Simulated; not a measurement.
Run report: NiSi₂, geometry relaxation (part 1 of 2)

NiSi₂ (slab, 9 atoms in the cell), computed with DFT PBEsol, scalar-relativistic, plane waves, PAW, no spin polarisation.

The structure derives from an entry of the Crystallography Open Database. The input holds or restrains some coordinates. It belongs to a series of runs on one base structure; here: clean slab, lower half held. Figures and captions count atoms from 1; the log counts them from 0 in places.

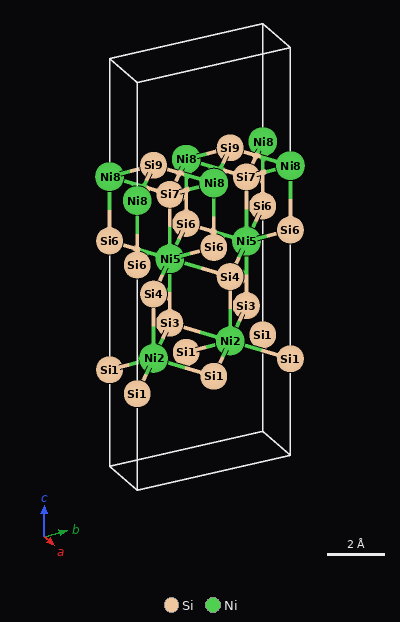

Fig. 1: The structure as given in the input (ball-and-stick view of the 1 × 2 repeat of the cell, with the vacuum cut short, seen slightly off an axis; atoms are numbered from 1 in the order of the input). An atom can appear more than once, as a periodic image. Near neighbours in the periodic cell (some may lie outside the picture): Si has 3 Ni at 2.33 Å; Ni has 7 Si at 2.33 Å; Si has 4 Ni at 2.33 Å; Ni has 8 Si at 2.33 Å.

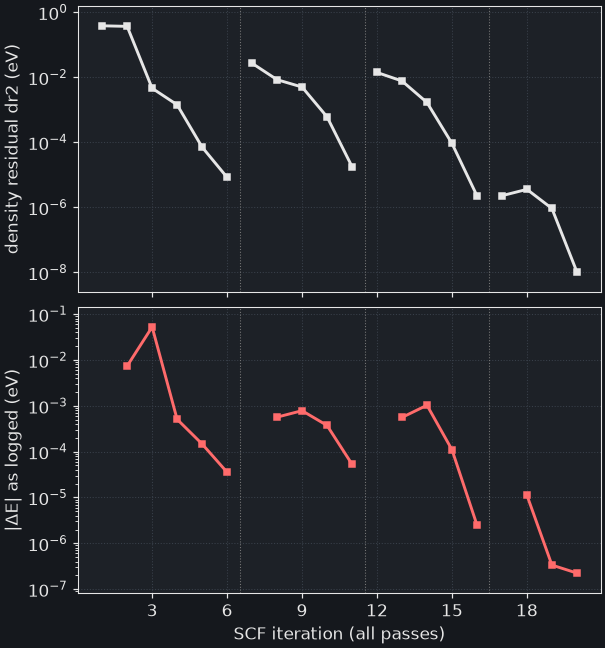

Fig. 2: Convergence of the self-consistent field: density residual dr2 and size of the energy change against the SCF iteration. The dotted lines part the SCF passes of the relaxation: geometry steps, rejected trials and re-solves on a re-selected basis. The passes take 6, 5, 5 and 4 iterations.

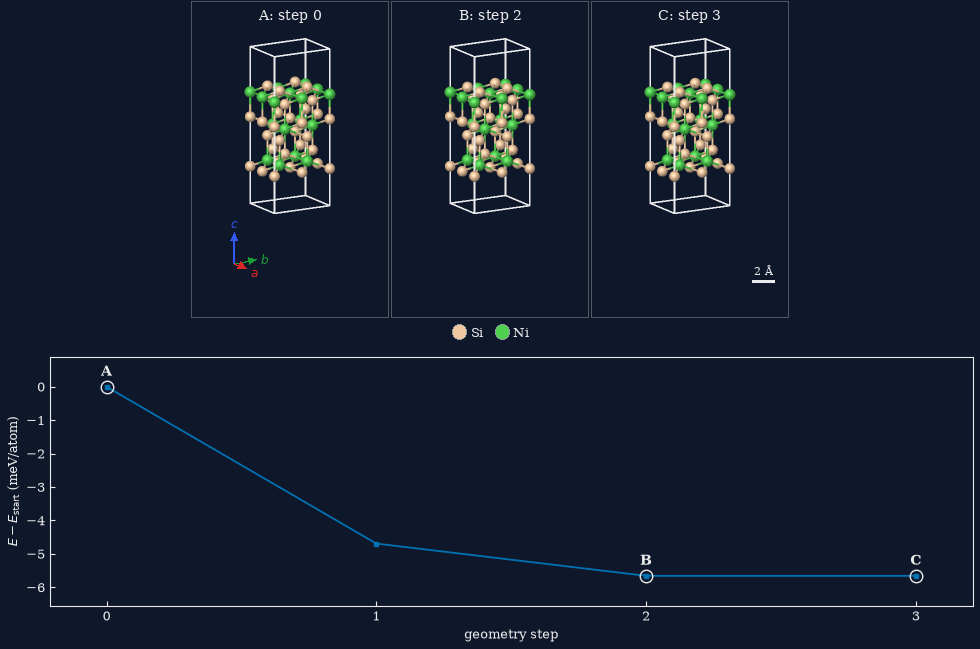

Fig. 3: Frames of the restrained relaxation (ball-and-stick view of the 2 × 2 repeat of the cell, with the vacuum cut short, seen slightly off an axis) above the curves, on which the letters mark them (the first geometry is step 0 here and step 1 in the log).

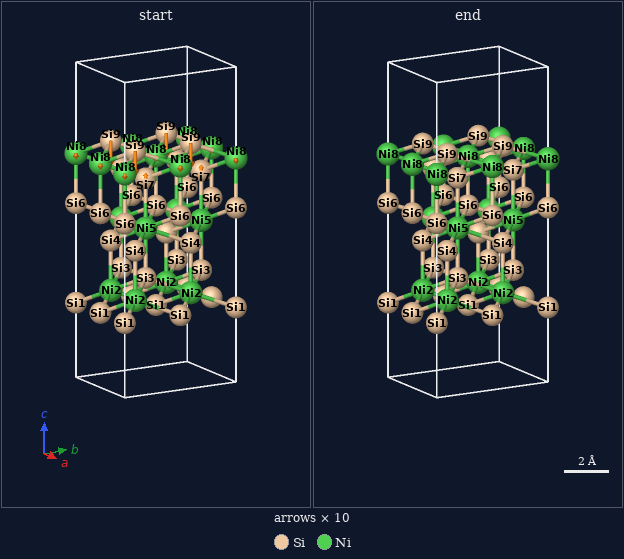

Fig. 4: Before (left) and after (right) the restrained relaxation, at one scale (ball-and-stick view of the 2 × 2 repeat of the cell, with the vacuum cut short, seen slightly off an axis). The orange arrows give the displacements, magnified 10 times. After 3 geometry steps the energy has fallen by 5.7 meV per atom. The largest force component left free by the constraints goes from 0.62 to 0.024 eV/Å. The atom that moves furthest is Si9 (0.12 Å). By element the largest moves are Si 0.12 Å, Ni 0.03 Å. The cell stays as it was. Among the contacts that change: Si6–Ni8 2.335 → 2.293 Å, Ni8–Si9 2.335 → 2.305 Å, Si7–Ni8 2.335 → 2.316 Å, Ni5–Si7 2.335 → 2.352 Å. Among the angles that change: Ni8–Si9–Ni8 109.5° → 111.6°. (Atoms are counted from 1 in the order of the input.)

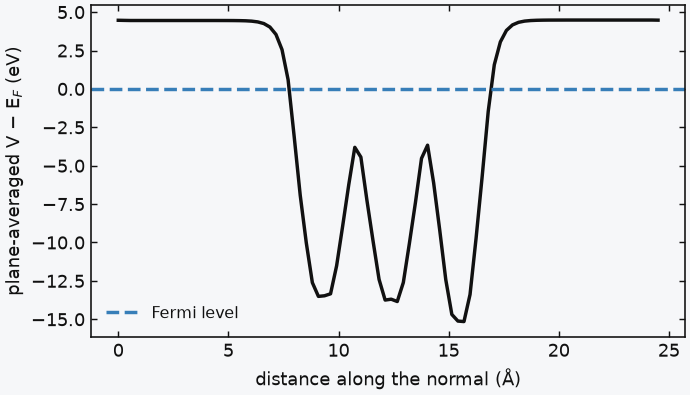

Fig. 5: Plane average of the electrostatic potential energy of an electron across the cell, from the Fermi level. The vacuum level lies 4.48 eV above the Fermi level on the upper side and 4.46 eV on the lower.

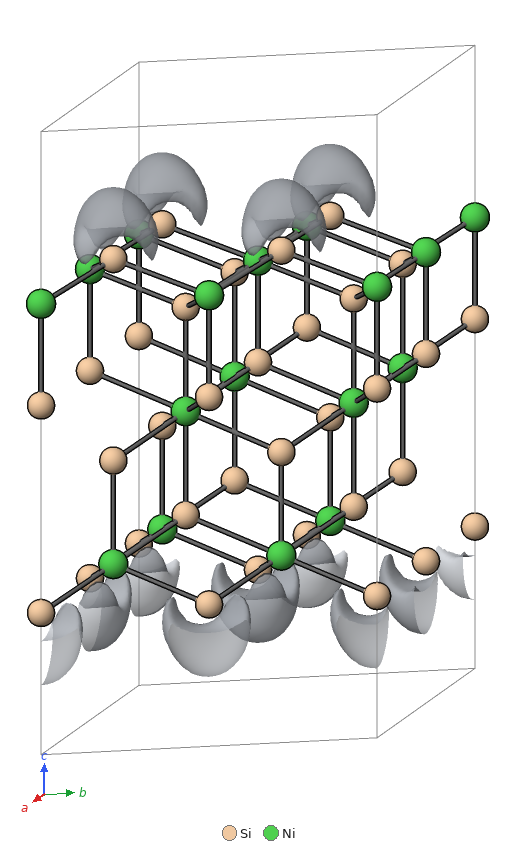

Fig. 6: Isosurface of the ELF at 0.8 (grey), seen slightly off an axis. Core shells and regions of very low density are left out. Sticks mark near contacts. Profiles from the grid: Si–Ni (2.29 Å): the ELF is about 0.55 at the midpoint. Si–Ni (2.33 Å): the ELF is about 0.55 at the midpoint. In a PAW calculation such maps are meaningful between the atoms, not at the nuclei.

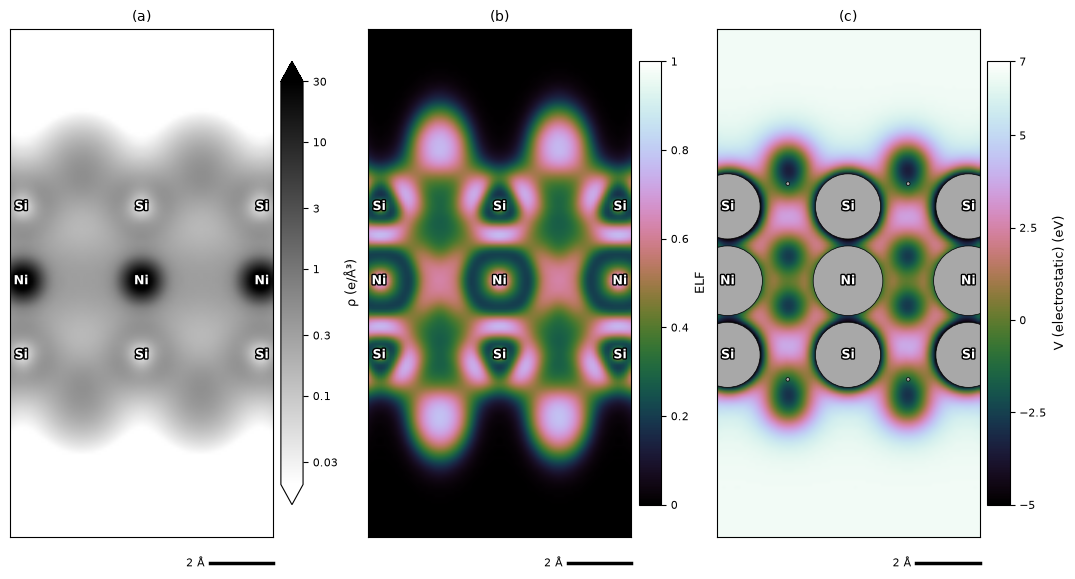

Fig. 7: (a) valence charge density (pseudo); (b) electron localisation function; (c) electrostatic potential energy of an electron on the (100) plane of the calculation cell, a cut from vacuum to vacuum. Grey discs, where drawn, cover atomic cores. Atoms in the plane: Si and Ni. Si–Ni (2.34 Å): the density is about 0.46 e/Å³ at the midpoint; the ELF peaks at about 0.75 between the atoms. The density dies away to nearly zero in the vacuum. The strong features right at Ni lie inside the PAW spheres (semicore, d or f shells) and say nothing about bonding.

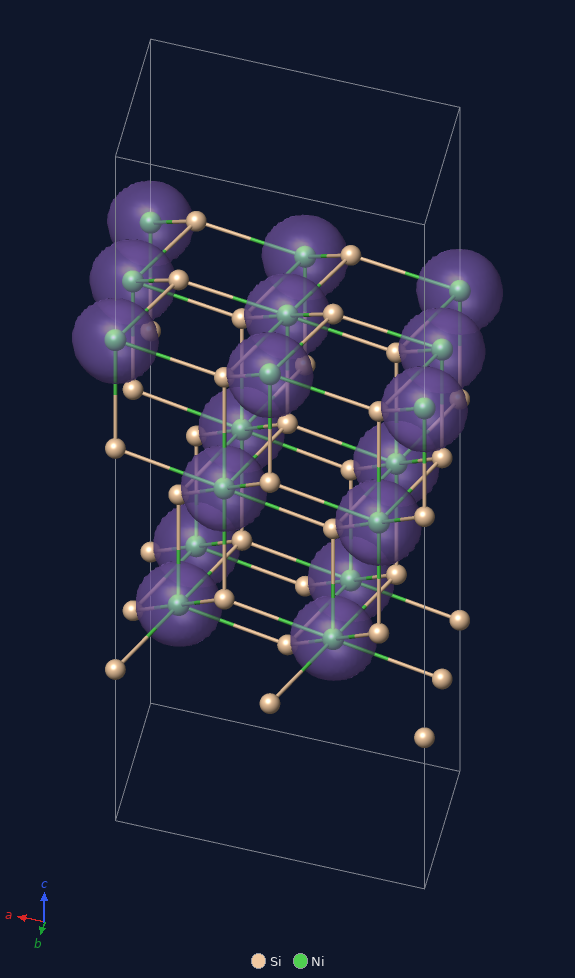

Fig. 8: Isosurface of the valence electron density at 0.8 e/Å³ (purple), seen at an oblique angle. Sticks mark near contacts. At this value the density breaks into separate islands; it holds about 60 % of the electrons treated as valence (semicore included). It is pinched off along the Si–Ni (2.29 Å) and Si–Ni (2.33 Å) contacts. On the grid the lowest density along these lines, outside the cores, is 0.46 e/Å³ (Si–Ni, 2.29 Å) and 0.47 e/Å³ (Si–Ni, 2.33 Å).

These pictures come from the run below.

### The input
```yaml
crystal:
  lattice:
    - [3.8123023665, 0.0, 0.0]
    - [-1.9061511833, 3.3015506963, 0.0]
    - [0.0, 0.0, 24.7818296193]
  atoms:
    - { symbol: Si, position: [0.0, 0.0, 0.3429932386] }
    - { symbol: Ni, position: [0.6666666667, 0.3333333333, 0.3743945909] }
    - { symbol: Si, position: [0.3333333333, 0.6666666667, 0.4057959432] }
    - { symbol: Si, position: [0.6666666667, 0.3333333333, 0.4685986477] }
    - { symbol: Ni, position: [0.3333333333, 0.6666666667, 0.5] }
    - { symbol: Si, position: [0.0, 0.0, 0.5314013523] }
    - { symbol: Si, position: [0.3333333333, 0.6666666667, 0.5942040568] }
    - { symbol: Ni, position: [0.0, 0.0, 0.6256054091] }
    - { symbol: Si, position: [0.6666666667, 0.3333333333, 0.6570067614] }
basis:
  ecutwfc: 420
kpoints:
  mp_grid: { grid: [9, 9, 1] }
hamiltonian:
  xc: pbesol
scf:
  occupations: { method: gaussian, width: 0.1 }
output:
  forces: true
  eigenvalues: true
  write_density: true
  write_potential: true
  elf: true
  volumetric_format: npy
relax:
  adjacent_minimum: "off"
  f_tol: 0.03
  max_steps: 70
  constraints: [{ sites: [0, 1, 2, 3] }]
efield:
  axis: 3
  dipole_correction: true
  ramp_width: 0.04
```

Run as:
```bash
dft run input.yaml --threads 2 --pin off --max-ram 5120MiB --backend cpu --events-out ev --progress --plain --runs-dir out
```

### What the program printed
```
Engine: dft, x86_64-unknown-linux-gnu
Pseudopotentials: kind: paw
Pseudopotential: Si, paw, valence charge 4, recommended cutoff 420 eV (normal), Si.paw
Pseudopotential: Ni, paw, valence charge 18, recommended cutoff 420 eV (normal), Ni.paw
Functional definition: PBEsol
  exchange = pbesol_x
  correlation = pbesol_c
Crystal: 9 atoms, lattice volume = 311.917 Å³
Basis set: ecut = 420 eV, 6107 PW (Γ), exchange–correlation on 54×54×360 points (8 copies of the dense FFT grid, shifted against one another)
Bands: 48, of which v1, the nominal top of the filled ones, is band 39 counted from 1 (38 counted from 0)
Symmetry: 6 space group operations
k-points: 12 of 81 (time reversal used)
Non-local potential: Si, projectors of the file, l = 0: 2, l = 1: 2, l = 2: 2
Non-local potential: Ni, projectors of the file, l = 0: 3, l = 1: 2, l = 2: 3, l = 3: 1
PAW form: soft (Blöchl's): semilocal exchange-correlation on the pseudo side does not see the compensation charge
PAW frozen core: Si, regenerated for the run's functional, and the local potential with it (the file was generated under x = pbe(κ = 0.804, μ = 0.2195149727645171), c = pbe(β = 0.06672455060314922))
PAW frozen core: Ni, regenerated for the run's functional, and the local potential with it (the file was generated under x = pbe(κ = 0.804, μ = 0.2195149727645171), c = pbe(β = 0.06672455060314922))
PAW one-centre angular grid: Si, 110 points (default); XC on 64 Gauss nodes
PAW one-centre angular grid: Ni, 590 points (default); XC on 64 Gauss nodes
Initial density: superposition of atomic densities (neutral atoms: chi_scale 0, normalization atom), corrected by the library's trained network
Initial wavefunctions: pseudopotential atomic-orbital guess
Functional: x = pbesol(κ = 0.804, μ = 0.12345679012345678), c = pbesol(β = 0.046)
SCF iter   1: F=—  HF=-21145.985257 eV  |F-HF|=—  |Δ(HF+E_count)|=         —  Δρ=1.31e-2  dr2=3.81e-1  ethr=1.77e-3  p=0.000 e·Å  D=1.94e-13 V/Å  ΔV_dip=-0.00 eV  dr2_dipole=6.50e-8  V_vac-E_F(+/−)=4.35/4.35 eV  ⟨swp⟩=11.4  Hψ=3174  notcnv=0
efield: sawtooth ramp at fractional position 0.9800 (placed from the atoms, in the widest stretch of the axis that holds none; the zero of the levels goes with the place), width 0.0400; the density the first Hamiltonian is built on has a dipole p = 0.000 e·Å; the dipole correction subtracts the counter field D = 1.94e-13 V/Å, which shifts the + side's vacuum level by -0.00 eV against the − side's; the planar-averaged density in the ramp window peaks in size at 5.1e-6 e/Å³
preconditioner: auto → LDOS  [insulator: Δε(μ)=0.287 eV  Ē_g=6.880 eV  σ=0.100 eV  W_gap=0.51  n_scr=70 (ndim 8)  ℏωp=15.5 eV  f_vac=0.552  D(μ)=5.03/eV (n_scr^D=12)  ε∞_Penn≈6.0  β→1.0]
SCF iter   2: F=—  HF=-21145.992642 eV  |F-HF|=—  |Δ(HF+E_count)|=   7.39e-3  Δρ=1.46e-2  dr2=3.66e-1  ethr=4.89e-4  p=-0.000 e·Å  D=-9.10e-6 V/Å  ΔV_dip=0.00 eV  dr2_dipole=2.89e-8  V_vac-E_F(+/−)=4.43/4.43 eV  ⟨swp⟩=3.2  Hψ=1277  notcnv=0  defer=34
SCF iter   3: F=—  HF=-21145.940126 eV  |F-HF|=—  |Δ(HF+E_count)|=   5.25e-2  Δρ=1.17e-3  dr2=4.57e-3  ethr=4.70e-4  p=-0.000 e·Å  D=-7.26e-6 V/Å  ΔV_dip=0.00 eV  dr2_dipole=1.66e-8  V_vac-E_F(+/−)=4.42/4.42 eV  ⟨swp⟩=2.0  Hψ=811  notcnv=0  defer=34
SCF iter   4: F=—  HF=-21145.940634 eV  |F-HF|=—  |Δ(HF+E_count)|=   5.08e-4  Δρ=5.76e-4  dr2=1.42e-3  ethr=5.86e-6  p=-0.000 e·Å  D=-3.57e-6 V/Å  ΔV_dip=0.00 eV  dr2_dipole=1.85e-9  V_vac-E_F(+/−)=4.45/4.45 eV  ⟨swp⟩=3.4  Hψ=1285  notcnv=0  defer=34
SCF iter   5: F=—  HF=-21145.940781 eV  |F-HF|=—  |Δ(HF+E_count)|=   1.47e-4  Δρ=1.18e-4  dr2=7.09e-5  ethr=1.82e-6  p=-0.000 e·Å  D=-1.84e-6 V/Å  ΔV_dip=0.00 eV  dr2_dipole=1.21e-9  V_vac-E_F(+/−)=4.46/4.46 eV  ⟨swp⟩=1.4  Hψ=643  notcnv=0  defer=34
SCF iter   6: F=-21145.940816 eV  HF=-21145.940817 eV  |F-HF|=5.28e-7  |Δ(HF+E_count)|=   3.55e-5  Δρ=2.56e-5  dr2=8.32e-6  ethr=2.88e-8  p=-0.000 e·Å  D=-9.75e-7 V/Å  ΔV_dip=0.00 eV  dr2_dipole=2.20e-10  V_vac-E_F(+/−)=4.47/4.47 eV  ⟨swp⟩=24.7  Hψ=7210  notcnv=0
SCF 1 converged in 6 iterations: F = -21145.940816 eV  dr2 = 8.32e-6
  greatest PAW one-centre occupation: 1.001 electrons in one spin orbital (limit 2), on the Ni atom at site 1 (counted from 0), in its partial waves of l = 1
relax step   1: F+E_penalty+E_count = -21145.94081643 eV  Δ(F+E_penalty+E_count) = +0.000e0 eV  max|allowed force component| = 6.208e-1 eV/Å  Δτ_max = 0.0000 Å  (6 SCF iters, dr2 threshold 2.25e-5 eV, accepted)
Initial density: handed on by an earlier stage of this run
Initial wavefunctions: those handed on with the density
iter 1 solved again at ethr=3.64e-5 eV; its pass at ethr=3.10e-3 eV (dr2=2.84e-2 eV) is discarded
```

A run of the PBEsol relaxation behind this (9 atoms in its input) took 45 s of wall time on 2 threads of Intel Xeon Platinum 8259CL (Skylake/Cascade Lake), with a peak memory of 0.71 GiB. The host was shared, and the program was a development build.
